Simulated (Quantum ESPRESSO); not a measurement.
**AlCu: single-point calculation (part 4 of 4)**

AlCu (10 atoms in the cell); Kohn-Sham DFT of a periodic cell, PBE, SSSP 1.3 efficiency PBE, no spin polarisation (Quantum ESPRESSO 7.5); cutoff 748.31 eV, 7×5×5 k-mesh, fermi-dirac of 0.05 eV. The structure derives from a Materials Project entry.

Geometry of the input (Å; fractional positions):
```
4.0557  0.0000  0.0000
2.0103  5.9867  0.0000
2.0213  2.0893  5.6169
Cu 0.0972  0.2224  0.5647
Cu 0.8861  0.7745  0.4469
Cu 0.2569  0.7622  0.7186
Cu 0.7420  0.2391  0.2752
Cu -0.0072  -0.0014  -0.0037
Al 0.3772  0.0123  0.2373
Al 0.6112  1.0009  0.7614
Al 0.1608  0.5367  0.1528
Al 0.8397  0.4645  0.8459
Al 0.5056  0.5101  0.4996
```

The program's output, continued
```
     2.2071   2.4930   3.1330   3.8862   4.1483   5.0472   5.2068   5.5062
     5.5894   5.7360   5.8867   6.0008   6.0701   6.1830   6.2277   6.4110
     6.4958   6.5427   6.5912   6.6063   6.6695   6.7587   6.8439   6.9781
     7.0351   7.1451   7.1809   7.2250   7.2789   7.3348   7.9800   8.2233
     8.5363   8.7960   9.3991   9.7468  10.9983  11.9719  12.9102  13.0246
    14.4796  15.4273  15.7840  15.9217  16.3140  16.5771

     the Fermi energy is    10.6995 ev

!    total energy              =   -1263.14794859 Ry
     total all-electron energy =    -18978.260687 Ry
     estimated scf accuracy    <          1.4E-09 Ry
     smearing contrib. (-TS)   =      -0.00124266 Ry
     internal energy E=F+TS    =   -1263.14670594 Ry

     The total energy is F=E-TS. E is the sum of the following terms:
     one-electron contribution =    -287.69491955 Ry
     hartree contribution      =     229.89013657 Ry
     xc contribution           =    -236.22080053 Ry
     ewald contribution        =    -346.37839660 Ry
     one-center paw contrib.   =    -622.74272583 Ry

     convergence has been achieved in  13 iterations

     Forces acting on atoms (cartesian axes, Ry/au):

     atom    1 type  1   force =     0.00859562    0.01005141   -0.02213820
     atom    2 type  1   force =     0.00943194    0.00307580   -0.00787200
     atom    3 type  1   force =    -0.00366710    0.00849113    0.01603709
     atom    4 type  1   force =     0.00164073    0.01367300    0.00347820
     atom    5 type  1   force =     0.00782773    0.00348546    0.01562948
     atom    6 type  2   force =    -0.01105498   -0.00369579   -0.00288032
     atom    7 type  2   force =     0.00041266   -0.00657672    0.00155150
     atom    8 type  2   force =    -0.00251510    0.00101992   -0.00536502
     atom    9 type  2   force =     0.00627269   -0.00092610    0.01298244
     atom   10 type  2   force =    -0.01694419   -0.02859811   -0.01142317

     Total force =     0.057948     Total SCF correction =     0.000057

     Computing stress (Cartesian axis) and pressure

          total   stress  (Ry/bohr**3)                   (kbar)     P=       42.71
   0.00033972   0.00000346  -0.00000830           49.97        0.51       -1.22
   0.00000346   0.00028080  -0.00000192            0.51       41.31       -0.28
  -0.00000830  -0.00000192   0.00025058           -1.22       -0.28       36.86

=------------------------------------------------------------------------------=
   JOB DONE.
=------------------------------------------------------------------------------=
```

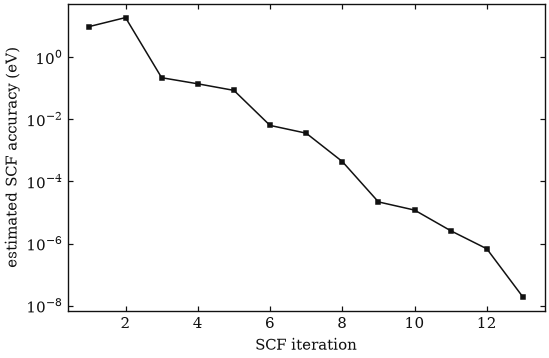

Convergence of the self-consistent field: estimated SCF accuracy against the iteration. The field takes 13 iterations in all.

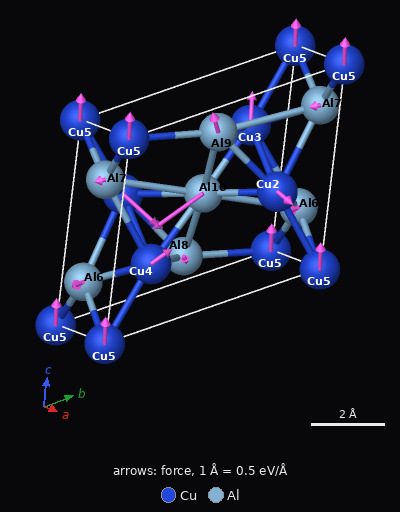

Forces on the atoms as pink arrows (ball-and-stick view of the cell of the calculation, seen slightly off an axis; atoms are numbered from 1 in the order of the input). The largest act on Al10 (0.90 eV/Å); Cu1 (0.66 eV/Å); Cu3 (0.48 eV/Å); Cu5 (0.46 eV/Å), among others. The geometry is not a stationary point of this energy.

Run time: the PBE single point behind this (10 atoms in its input) took 4.3 min (wall time) on 2 MPI ranks of Intel Xeon 6975P-C (Granite Rapids). Launch command: `OMP_NUM_THREADS=1 mpirun -n 2 pw.x -nk 2 -in pw.in > pw.out`. The host was shared with other jobs.
